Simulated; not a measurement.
## Geometry relaxation, with input and output: BN

System: BN (2 atoms in the cell).
Method: DFT, r2SCAN+rVV10, plane waves, PAW, no spin polarisation.

The structure derives from a Materials Project entry. The geometry comes from this level: pbe-d3bj. Figures and captions count atoms from 1; the log counts them from 0 in places.

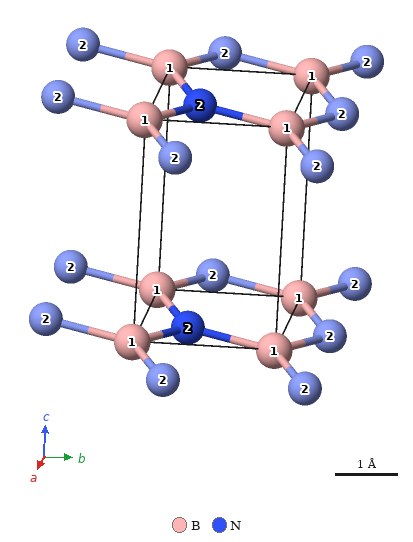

The starting structure (ball-and-stick view of the cell of the calculation, seen at an oblique angle; neighbours outside the cell are drawn fainter; atoms are numbered from 1 in the order of the input).

## Summary

| quantity | value |
| --- | --- |
| outcome | converged |
| space group (tolerance 0.01 Å) | Cm (8) → R3m (160) |
| electrons treated | 8 |
| free energy | −543.7708 eV |
| Fermi energy | 7.055 eV |
| pressure | 0.00 GPa |
| final volume | 17.61 Å³ |
| largest force (length of the vector) at the end | under 0.001 eV/Å |
| final cell | a = 2.500 Å, b = 2.500 Å, c = 3.558 Å, α = 90.07°, β = 110.49°, γ = 120.00° |
| hardware | 2 threads of Arm Neoverse N1, 98 GiB of memory available, shared host |
| wall time | 1.8 min (CPU time 3.6 min) |
| peak memory | 0.63 GiB |

## The input
```yaml
crystal:
  lattice:
    - [2.4946524126, 0.0025208094, -0.2390647243]
    - [-1.2378682197, 2.1658400193, 0.2392533684]
    - [-0.9164985164, -0.9169336955, 3.3494325728]
  atoms:
    - { symbol: B, position: [0.9910518627, 0.9914089197, -0.0061552858] }
    - { symbol: "N", position: [0.6570971373, 0.3244750803, 0.9929602858] }
kpoints:
  mp_grid: { grid: [12, 12, 12] }
hamiltonian:
  xc: r2scan
  dispersion: rvv10
scf:
  occupations: { method: fermi_dirac, width: 0.02 }
relax:
  f_tol: 0.005
  cell: {}
```

Command:
```bash
dft run input.yaml --threads 2 --pin off --max-ram 2211MiB --backend cpu --events-out ev --progress --plain --runs-dir out
```

## What the program printed
```
Engine: dft, aarch64-unknown-linux-gnu
Pseudopotentials: kind: paw
Pseudopotential: B, paw, valence charge 3, recommended cutoff 500 eV (meta_gga), B.paw
Pseudopotential: N, paw, valence charge 5, recommended cutoff 500 eV (meta_gga), N.paw
Functional definition: r2SCAN+rVV10
  parameter k0 = 0.174
  parameter k1 = 0.065
  parameter a1 = 4.9479
  exchange = r2scan_x(k0 = k0, k1 = k1, a1 = a1)
  correlation = r2scan_c + rvv10(11.95, 0.0093)
Crystal: 2 atoms, lattice volume = 17.908 Å³
Basis set: ecut = 500 eV, 451 PW (Γ), exchange–correlation on 96×96×120 points (64 copies of the dense FFT grid, shifted against one another)
Bands: 8, of which v1, the nominal top of the filled ones, is band 4 counted from 1 (3 counted from 0)
Symmetry: 1 space group operations
Space group: P1 (ITA 1), of the structure as read, at distance tolerance 2.6e-5 Å
k-points: 868 of 1728 (time reversal used)
Non-local potential: B, projectors of the file, l = 0: 2, l = 1: 2, l = 2: 1
Non-local potential: N, projectors of the file, l = 0: 2, l = 1: 2, l = 2: 1
PAW form: soft (Blöchl's): semilocal exchange-correlation on the pseudo side does not see the compensation charge
rVV10 density: all electrons in the spheres
PAW frozen core: B, regenerated for the run's functional (the file was generated under x = pbe(κ = 0.804, μ = 0.2195149727645171), c = pbe(β = 0.06672455060314922))
PAW frozen core: N, regenerated for the run's functional (the file was generated under x = pbe(κ = 0.804, μ = 0.2195149727645171), c = pbe(β = 0.06672455060314922))
PAW one-centre angular grid: B, 302 points (default); XC on 160 Gauss nodes
PAW one-centre angular grid: N, 302 points (default); XC on 160 Gauss nodes
Initial density: superposition of atomic densities (neutral atoms: chi_scale 0, normalization atom), corrected by the library's trained network
Initial wavefunctions: pseudopotential atomic-orbital guess
Functional: x = r2scan, c = r2scan + rvv10(b = 11.95, C = 0.0093); τ floored in thin density (d = 2e-4 eV/Å³)
SCF iter   1: F=—  HF=-543.704509 eV  |F-HF|=—  |Δ(HF+E_count)|=         —  Δρ=8.04e-3  dr2=8.17e-3  dr2_τ=3.36e-1  ethr=1.77e-3  ⟨swp⟩=5.2  Hψ=48966  notcnv=0
preconditioner: auto → none  [insulator: Δε(μ)=4.677 eV  Ē_g=19.701 eV  σ=0.020 eV  W_gap=1.00  n_scr=2 (ndim 8)  ℏωp=24.8 eV  f_vac=0.000  D(μ)=0.00/eV (n_scr^D=0)  ε∞_Penn≈2.6]
SCF iter   2: F=—  HF=-543.770058 eV  |F-HF|=—  |Δ(HF+E_count)|=   6.55e-2  Δρ=5.17e-3  dr2=2.23e-3  dr2_τ=1.04e-4  ethr=1.02e-4  ⟨swp⟩=2.1  Hψ=20914  notcnv=0
SCF iter   3: F=—  HF=-543.769845 eV  |F-HF|=—  |Δ(HF+E_count)|=   2.13e-4  Δρ=8.54e-4  dr2=8.14e-5  dr2_τ=3.68e-5  ethr=2.79e-5  ⟨swp⟩=3.0  Hψ=13885  notcnv=0
SCF iter   4: F=—  HF=-543.769839 eV  |F-HF|=—  |Δ(HF+E_count)|=   6.32e-6  Δρ=2.96e-4  dr2=1.24e-5  dr2_τ=1.28e-6  ethr=1.02e-6  ⟨swp⟩=2.3  Hψ=10178  notcnv=0
SCF iter   5: F=—  HF=-543.769836 eV  |F-HF|=—  |Δ(HF+E_count)|=   2.66e-6  Δρ=1.02e-4  dr2=1.22e-6  dr2_τ=9.91e-8  ethr=1.55e-7  ⟨swp⟩=2.2  Hψ=10336  notcnv=0
SCF iter   6: F=-543.769836 eV  HF=-543.769837 eV  |F-HF|=4.76e-9  |Δ(HF+E_count)|=   8.71e-8  Δρ=1.86e-5  dr2=3.79e-8  dr2_τ=2.96e-9  ethr=1.25e-9  ⟨swp⟩=3.1  Hψ=26679  notcnv=0
SCF 1 converged in 6 iterations: F = -543.769836 eV  dr2 = 3.79e-8
  greatest PAW one-centre occupation: 0.805 electrons in one spin orbital (limit 2), on the N atom at site 1 (counted from 0), in its partial waves of l = 0
relax step   1: F+E_penalty+E_count = -543.76983650 eV  Δ(F+E_penalty+E_count) = +0.000e0 eV  max|allowed force component| = 5.052e-3 eV/Å  Δτ_max = 0.0000 Å  P = -1.880 GPa  Ω = 17.908 Å³  (6 SCF iters, dr2 threshold 1.00e-7 eV, accepted)
Crystal: 2 atoms, lattice volume = 17.732 Å³
Basis set: ecut = 500 eV, 449 PW (Γ), exchange–correlation on 96×96×120 points (64 copies of the dense FFT grid, shifted against one another)
rVV10 density: all electrons in the spheres
Initial density: handed on by an earlier stage of this run
Initial wavefunctions: those handed on with the density
iter 1 solved again at ethr=8.24e-6 eV; its pass at ethr=3.10e-3 eV (dr2=6.59e-4 eV) is discarded
SCF iter   1: F=—  HF=-543.770314 eV  |F-HF|=—  |Δ(HF+E_count)|=         —  Δρ=1.57e-3  dr2=5.93e-4  dr2_τ=4.51e-4  ethr=8.24e-6  ⟨swp⟩=2.0  Hψ=63406  notcnv=0
automatic band count: iteration 1 solves 7 bands in place of 8: the levels show a gap, and the empty bands left out lie too high to hold charge; the band table lists the bands solved (type scf.n_extra_bands for more)
preconditioner: auto → none  [insulator: Δε(μ)=4.678 eV  Ē_g=18.407 eV  σ=0.020 eV  W_gap=1.00  n_scr=2 (ndim 8)  ℏωp=24.9 eV  f_vac=0.000  D(μ)=0.00/eV (n_scr^D=0)  ε∞_Penn≈2.8]
SCF iter   2: F=—  HF=-543.770724 eV  |F-HF|=—  |Δ(HF+E_count)|=   4.10e-4  Δρ=6.13e-4  dr2=5.12e-5  dr2_τ=1.13e-5  ethr=7.41e-6  ⟨swp⟩=2.1  Hψ=12024  notcnv=0
SCF iter   3: F=—  HF=-543.770729 eV  |F-HF|=—  |Δ(HF+E_count)|=   4.41e-6  Δρ=1.86e-4  dr2=5.82e-6  dr2_τ=1.12e-6  ethr=6.40e-7  ⟨swp⟩=2.6  Hψ=9871  notcnv=0
SCF iter   4: F=—  HF=-543.770730 eV  |F-HF|=—  |Δ(HF+E_count)|=   1.26e-6  Δρ=6.00e-5  dr2=2.52e-7  dr2_τ=3.15e-8  ethr=7.27e-8  ⟨swp⟩=2.9  Hψ=9637  notcnv=0
SCF iter   5: F=-543.770730 eV  HF=-543.770730 eV  |F-HF|=1.20e-9  |Δ(HF+E_count)|=   2.08e-7  Δρ=9.12e-6  dr2=1.26e-8  dr2_τ=7.11e-10  ethr=2.50e-9  ⟨swp⟩=4.1  Hψ=19040  notcnv=0
SCF 2 converged in 5 iterations: F = -543.770730 eV  dr2 = 1.26e-8
relax step   2: F+E_penalty+E_count = -543.77073002 eV  Δ(F+E_penalty+E_count) = -8.935e-4 eV  max|allowed force component| = 3.689e-3 eV/Å  Δτ_max = 0.0002 Å  P = -0.694 GPa  Ω = 17.732 Å³  energy of the carried Pulay correction = +5.467e-5 eV  (5 SCF iters, dr2 threshold 2.00e-7 eV, accepted)
Crystal: 2 atoms, lattice volume = 17.609 Å³
rVV10 density: all electrons in the spheres
iter 1 solved again at ethr=3.79e-6 eV; its pass at ethr=3.10e-3 eV (dr2=3.03e-4 eV) is discarded
SCF iter   1: F=—  HF=-543.770679 eV  |F-HF|=—  |Δ(HF+E_count)|=         —  Δρ=1.05e-3  dr2=2.68e-4  dr2_τ=2.20e-4  ethr=3.79e-6  ⟨swp⟩=2.4  Hψ=62957  notcnv=0
automatic band count: iteration 1 solves 7 bands in place of 8: the levels show a gap, and the empty bands left out lie too high to hold charge; the band table lists the bands solved (type scf.n_extra_bands for more)
preconditioner: auto → none  [insulator: Δε(μ)=4.674 eV  Ē_g=18.440 eV  σ=0.020 eV  W_gap=1.00  n_scr=2 (ndim 8)  ℏωp=25.0 eV  f_vac=0.000  D(μ)=0.00/eV (n_scr^D=0)  ε∞_Penn≈2.8]
SCF iter   2: F=—  HF=-543.770913 eV  |F-HF|=—  |Δ(HF+E_count)|=   2.34e-4  Δρ=4.25e-4  dr2=2.43e-5  dr2_τ=4.89e-6  ethr=3.35e-6  ⟨swp⟩=2.1  Hψ=11988  notcnv=0
SCF iter   3: F=—  HF=-543.770916 eV  |F-HF|=—  |Δ(HF+E_count)|=   3.65e-6  Δρ=1.31e-4  dr2=2.73e-6  dr2_τ=5.25e-7  ethr=3.04e-7  ⟨swp⟩=2.5  Hψ=9866  notcnv=0
SCF iter   4: F=-543.770917 eV  HF=-543.770917 eV  |F-HF|=7.79e-8  |Δ(HF+E_count)|=   8.20e-7  Δρ=4.24e-5  dr2=1.26e-7  dr2_τ=1.62e-8  ethr=2.50e-9  ⟨swp⟩=3.0  Hψ=24574  notcnv=0
SCF 3 converged in 4 iterations: F = -543.770917 eV  dr2 = 1.26e-7
relax step   3: F+E_penalty+E_count = -543.77091706 eV  Δ(F+E_penalty+E_count) = -1.870e-4 eV  max|allowed force component| = 3.533e-3 eV/Å  Δτ_max = 0.0004 Å  P = +0.036 GPa  Ω = 17.609 Å³  energy of the carried Pulay correction = +9.308e-5 eV  (4 SCF iters, dr2 threshold 2.00e-7 eV, accepted)
Crystal: 2 atoms, lattice volume = 17.613 Å³
rVV10 density: all electrons in the spheres
iter 1 solved again at ethr=3.41e-8 eV; its pass at ethr=3.10e-3 eV (dr2=2.72e-6 eV) is discarded
SCF iter   1: F=—  HF=-543.770917 eV  |F-HF|=—  |Δ(HF+E_count)|=         —  Δρ=2.02e-4  dr2=3.30e-6  dr2_τ=6.00e-6  ethr=3.41e-8  ⟨swp⟩=2.2  Hψ=62761  notcnv=0
automatic band count: iteration 1 solves 7 bands in place of 8: the levels show a gap, and the empty bands left out lie too high to hold charge; the band table lists the bands solved (type scf.n_extra_bands for more)
preconditioner: auto → none  [insulator: Δε(μ)=4.680 eV  Ē_g=18.422 eV  σ=0.020 eV  W_gap=1.00  n_scr=2 (ndim 8)  ℏωp=25.0 eV  f_vac=0.000  D(μ)=0.00/eV (n_scr^D=0)  ε∞_Penn≈2.8]
SCF iter   2: F=—  HF=-543.770921 eV  |F-HF|=—  |Δ(HF+E_count)|=   3.82e-6  Δρ=1.04e-4  dr2=7.89e-7  dr2_τ=4.39e-8  ethr=3.41e-8  ⟨swp⟩=2.5  Hψ=9293  notcnv=0
SCF iter   3: F=—  HF=-543.770922 eV  |F-HF|=—  |Δ(HF+E_count)|=   7.86e-7  Δρ=3.33e-5  dr2=1.24e-7  dr2_τ=2.59e-8  ethr=9.86e-9  ⟨swp⟩=2.4  Hψ=9225  notcnv=0
SCF iter   4: F=-543.770922 eV  HF=-543.770921 eV  |F-HF|=1.09e-9  |Δ(HF+E_count)|=   5.61e-9  Δρ=7.12e-6  dr2=3.13e-9  dr2_τ=2.80e-10  ethr=1.37e-10  ⟨swp⟩=3.2  Hψ=24862  notcnv=0
SCF 4 converged in 4 iterations: F = -543.770922 eV  dr2 = 3.13e-9
relax step   4: F+E_penalty+E_count = -543.77092150 eV  Δ(F+E_penalty+E_count) = -4.440e-6 eV  max|allowed force component| = 8.537e-5 eV/Å  Δτ_max = 0.0001 Å  P = -0.003 GPa  Ω = 17.613 Å³  energy of the carried Pulay correction = +9.185e-5 eV  (4 SCF iters, dr2 threshold 1.09e-8 eV, accepted)
rVV10 density: all electrons in the spheres
Initial wavefunctions: pseudopotential atomic-orbital guess (no wavefunctions were taken with the density)
iter 1 solved again at ethr=7.59e-8 eV; its pass at ethr=3.10e-3 eV (dr2=6.08e-6 eV) is discarded
SCF iter   1: F=—  HF=-543.770835 eV  |F-HF|=—  |Δ(HF+E_count)|=         —  Δρ=3.49e-5  dr2=2.23e-8  dr2_τ=6.04e-8  ethr=7.59e-8  ⟨swp⟩=3.1  Hψ=70123  notcnv=0
preconditioner: auto → none  [insulator: Δε(μ)=4.681 eV  Ē_g=19.825 eV  σ=0.020 eV  W_gap=1.00  n_scr=2 (ndim 8)  ℏωp=25.0 eV  f_vac=0.000  D(μ)=0.00/eV (n_scr^D=0)  ε∞_Penn≈2.6]
SCF iter   2: F=—  HF=-543.770836 eV  |F-HF|=—  |Δ(HF+E_count)|=   3.45e-7  Δρ=1.75e-5  dr2=5.50e-9  dr2_τ=8.34e-9  ethr=2.78e-10  ⟨swp⟩=2.5  Hψ=10340  notcnv=0
SCF iter   3: F=—  HF=-543.770836 eV  |F-HF|=—  |Δ(HF+E_count)|=   2.42e-8  Δρ=3.44e-6  dr2=1.15e-9  dr2_τ=2.47e-10  ethr=6.88e-11  ⟨swp⟩=2.0  Hψ=10383  notcnv=0
SCF iter   4: F=-543.770836 eV  HF=-543.770836 eV  |F-HF|=2.79e-11  |Δ(HF+E_count)|=  2.46e-10  Δρ=5.06e-7  dr2=1.02e-11  dr2_τ=5.37e-12  ethr=1.00e-12  ⟨swp⟩=4.8  Hψ=32007  notcnv=0
SCF 5 converged in 4 iterations: F = -543.770836 eV  dr2 = 1.02e-11
relax step   5: F+E_penalty+E_count = -543.77083569 eV  Δ(F+E_penalty+E_count) = +8.581e-5 eV  max|allowed force component| = 8.583e-5 eV/Å  Δτ_max = 0.0000 Å  P = -0.002 GPa  Ω = 17.613 Å³  stress off target by 1.43e-2 GPa  SCF on the basis re-selected at this cell (its energy is not comparable with the rows above)  (4 SCF iters)
```

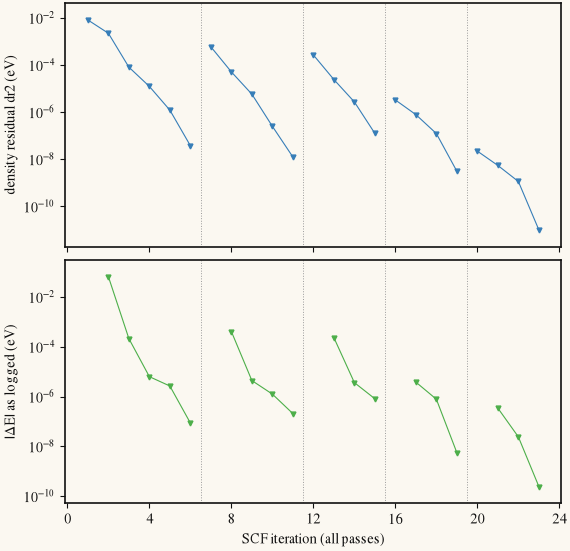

Convergence of the self-consistent field: density residual dr2 and size of the energy change against the SCF iteration. The dotted lines part the SCF passes of the relaxation: geometry steps, rejected trials and re-solves on a re-selected basis. The 5 passes take 4 to 6 iterations each, 23 in all.

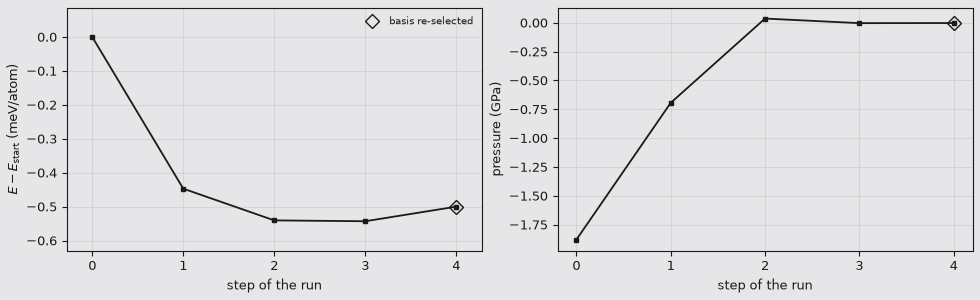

Progress of the relaxation, step by step (the first geometry is step 0 here and step 1 in the log).

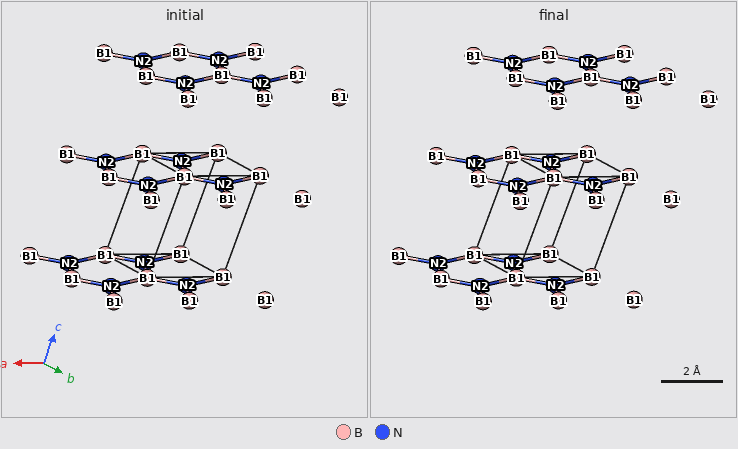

Before (left) and after (right) the relaxation, at one scale (ball-and-stick view of the cell of the calculation, repeated 2 × 2 × 2, seen at an oblique angle). No atom moves by more than 0.005 Å relative to the cell. Cell: a = b 2.506 → 2.500 Å (−0.2 %), c 3.592 → 3.558 Å (−0.9 %), α 90.3° → 90.1°, β 110.1° → 110.5°. Volume −1.7 %. The space group (tolerance 0.01 Å) goes from Cm (No. 8) to R3m (No. 160). The energy falls by 0.5 meV per atom in 3 geometry steps. Largest force component: 0.0051 eV/Å at the start, under 0.0001 eV/Å at the end. The pressure goes from −1.88 to 0.00 GPa. A last SCF at the same geometry on a re-selected plane-wave basis shifts the energy by +0.0 meV per atom. (Atoms are counted from 1 in the order of the input.)

```
basis re-selected at this cell: Δ(F+E_penalty+E_count) = +8.581e-5 eV, ΔP = +0.001 GPa vs the last step (what re-selecting the basis moved, of the pressure what is left beyond the Pulay correction that the steps carried, after the strain that the cell walked since its last selection, with what the two solves' SCF thresholds leave and, on support functions, any second-order correction that the steps lacked; it is no measure of the basis error at this ecutwfc). This SCF's stress stands 1.43e-2 GPa from its target on what of the cell is left free (relax.cell.stress_tol is 5.00e-2 GPa) and its largest allowed force component is 8.58e-5 eV/Å (relax.f_tol is 5.00e-3 eV/Å): within both
SCF converged after 4 iterations
Free energy (F): -543.770836 eV
Harris-Foulkes:  -543.770836 eV  (|F-HF|=2.79e-11)
Internal energy: -543.770836 eV  (E = F + TS)
E sigma→0 (E₀):  -543.770836 eV
Fermi energy:    7.054776 eV
--- Per-component energies (eV) ---
  E_band       = -22.120043
  E_kinetic    = 183.639732
  E_local      = -335.775206  (includes V_loc(G=0)·N_el)
  E_nonlocal   = 57.054738
  E_hartree    = 107.678453
  E_xc         = -90.682361
  E_vxc        = -126.086725  (∫ρ·V_xc dr)
  E_paw        = -209.829177  (= ΣΔE_a)
  E_vpaw       = -23.512916  (= ΣTr[D̂ρ^β])
  E_aug_tail   = 0.000014  (compensation charges beyond the density's cutoff)
  E_vtau       = 7.203411  (kinetic-family band-sum trace: ∫τ·v_τ [+ j·A + Jᵃ·Aᵃ] dr)
  E_ewald      = -255.809020
  E_core_change = -0.048007  (= ΣΔE_core)
  E_smearing   = -0.000000  (= −TS)
  E_closure    = 0.000000  (closes the sum)
  Σ components = -543.770836   (vs F -543.770836, Δ=0.00e0)
--- Forces (eV/Å), atoms counted from 1 ---
  atom   1  B      0.00005449    -0.00002585     0.00008912
  atom   2  N     -0.00005396     0.00002872    -0.00008253
  max |Σ_I F_I| component: 6.58e-6 eV/Å
--- Stress (GPa, compression-positive) ---
       -0.000280      -0.001299      -0.010063
       -0.001371      -0.001644       0.005610
       -0.010097       0.005630      -0.005318
  P = ⅓ Tr σ = -0.0024 GPa (-0.024 kbar)
--- Relaxed structure (4 steps of the walk, 4 accepted, 1 SCFs on fresh bases) ---
  F+E_penalty+E_count = -543.77083569 eV   max|allowed force component| = 8.583e-5 eV/Å   (the final SCF, on the basis selected at the relaxed cell)
  cell:  # Å, volume = 17.6126 Å³
    - [2.4882474826018135, 0.0027783522276414825, -0.2444865123535714]
    - [-1.2344752300471298, 2.1604232929553753, 0.24453060237957158]
    - [-0.9249799227551277, -0.9087833053329951, 3.3134102742113476]
  atoms:
    - { symbol: B, position: [0.9910320786140757, 0.9914197636926207, -0.006162198043794351] }
    - { symbol: N, position: [0.6571169213859241, 0.32446423630737914, 0.992967198043794] }
```

## Trajectory as extended XYZ (Å, eV, eV/Å), 5 frames, from step=1 to step=5
```
2
Lattice="2.4947 0.0025 -0.2391 -1.2379 2.1658 0.2393 -0.9165 -0.9169 3.3494" Properties=species:S:1:pos:R:3:forces:R:3 step=1 energy=-543.76984 pressure_GPa=-1.88
B     1.2507    2.1554   -0.0203   -0.0044   0.0023  -0.0050
N     0.3275   -0.2061    3.2464    0.0044  -0.0023   0.0051
2
Lattice="2.4908 0.0026 -0.2400 -1.2359 2.1625 0.2402 -0.9185 -0.9136 3.3275" Properties=species:S:1:pos:R:3:forces:R:3 step=2 energy=-543.77073 pressure_GPa=-0.69
B     1.2488    2.1521   -0.0205   -0.0021   0.0011   0.0037
N     0.3237   -0.2039    3.2245    0.0021  -0.0011  -0.0037
2
Lattice="2.4884 0.0027 -0.2419 -1.2346 2.1605 0.2420 -0.9216 -0.9106 3.3117" Properties=species:S:1:pos:R:3:forces:R:3 step=3 energy=-543.77092 pressure_GPa=0.04
B     1.2477    2.1502   -0.0201   -0.0010   0.0005  -0.0035
N     0.3194   -0.2014    3.2078    0.0010  -0.0005   0.0035
2
Lattice="2.4882 0.0028 -0.2445 -1.2345 2.1604 0.2445 -0.9250 -0.9088 3.3134" Properties=species:S:1:pos:R:3:forces:R:3 step=4 energy=-543.77092 pressure_GPa=-0.00
B     1.2477    2.1502   -0.0203    0.0001   0.0000   0.0001
N     0.3161   -0.1996    3.2088   -0.0001   0.0000  -0.0001
2
Lattice="2.4882 0.0028 -0.2445 -1.2345 2.1604 0.2445 -0.9250 -0.9088 3.3134" Properties=species:S:1:pos:R:3:forces:R:3 step=5 energy=-543.77084 pressure_GPa=-0.00
B     1.2477    2.1502   -0.0203    0.0001   0.0000   0.0001
N     0.3161   -0.1996    3.2088   -0.0001   0.0000  -0.0001
```
